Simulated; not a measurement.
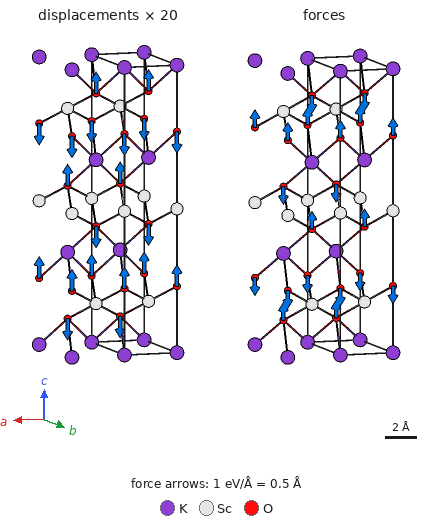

Left: a symmetric starting cell of KScO2 (made from another compound by putting O in place of S), with blue arrows for the displacements applied to it (without the part that the change of the cell carries along). Right: the displaced structure with the computed forces. Besides, the cell is strained by −1.3 % along c and +0.2 % across it (volume −0.8 %). The picture is a ball-and-stick view of the conventional cell (3 times the calculation's cell), repeated 2 × 1 × 1 with one cell outlined, seen from a free direction. Lengths and directions refer to the drawn axes.

All numbers below come from DFT PBE, scalar-relativistic, plane waves, PAW. Settings: plane-wave cutoff 420 eV; k-point mesh 9 × 9 × 9; occupations gaussian; smearing width 0.02 eV; no spin polarisation.

Describe the distortion and the response.

Answer. The O atoms are displaced by 0.08 Å relative to the cell. No relaxation follows. The starting cell wasn't computed here and needn't be at equilibrium, so pressure and forces aren't due to the change alone. Some distances before and after: K–O 2.874 → 2.806 Å, O–Sc 2.398 → 2.435 Å. The space group stays R-3m (No. 166). The pressure is −17.5 GPa (not all of it need come from the change, since the unchanged cell can be under pressure at this level too). The principal stresses (compression positive) are −19.3 GPa along c and −16.6 GPa across it. The largest forces, 2.6 eV/Å, act on 2 O atoms of the calculation's cell. The forces point straight back along the displacements (cosine −1.00).

The PBE single point behind this (4 atoms in its input) took 12 s of wall time on one thread (processor not recorded). Command: `dft run input.yaml --threads 1 --pin off --max-ram 1331MiB --backend cpu --events-out ev --progress --plain --runs-dir out`. The program was a development build.
